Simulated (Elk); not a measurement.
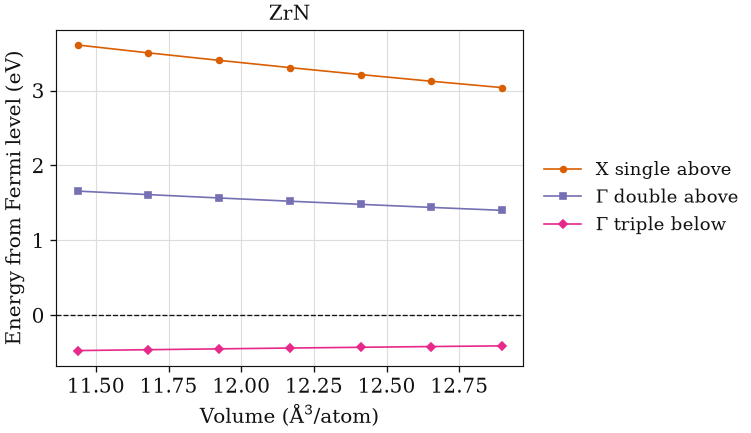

Levels at named k points against volume, from the Fermi level of each run. Each is named by its point, its degeneracy (spin aside) and its side of the Fermi level at the middle volume, where it is the nearest level on that side.

System: rocksalt ZrN, space group Fm-3m (No. 225), 2 atoms in the primitive cell. The cell is scaled at fixed shape and fractional positions; at the middle volume, cubic a = 4.600 Å. Method: PBEsol, all-electron APW+lo, no spin polarisation, no spin-orbit coupling, 10×10×10 k mesh, Fermi-Dirac smearing of 0.05 eV (Elk 11.2.3 (patched build)).

**How does each level move against the Fermi level from 11.44 Å³/atom to 12.90 Å³/atom?**

X single above goes from +3.61 to +3.04 eV, Γ double above goes from +1.66 to +1.40 eV and Γ triple below goes from −0.47 to −0.41 eV.

**Does any of these levels cross the Fermi level?**

No: each stays on its side over the whole range; the nearest approach is 0.41 eV.

| volume | X single above (eV) | Γ double above (eV) | Γ triple below (eV) |
| --- | --- | --- | --- |
| 11.44 Å³/atom | 3.61 | 1.66 | −0.47 |
| 11.68 Å³/atom | 3.50 | 1.61 | −0.46 |
| 11.92 Å³/atom | 3.40 | 1.57 | −0.45 |
| 12.17 Å³/atom | 3.31 | 1.52 | −0.44 |
| 12.41 Å³/atom | 3.21 | 1.48 | −0.43 |
| 12.65 Å³/atom | 3.12 | 1.44 | −0.42 |
| 12.90 Å³/atom | 3.04 | 1.40 | −0.41 |

The Fermi level is that of this mesh and smearing.

Run times: 7 timed runs behind this (PBEsol equation of state; inputs of 2 atoms) needed 39 to 48 s of wall time each (median 45 s), on 2 threads of Arm Neoverse V2. Launch command: `OMP_NUM_THREADS=2 elk`. The hosts were shared, so the times are rough.
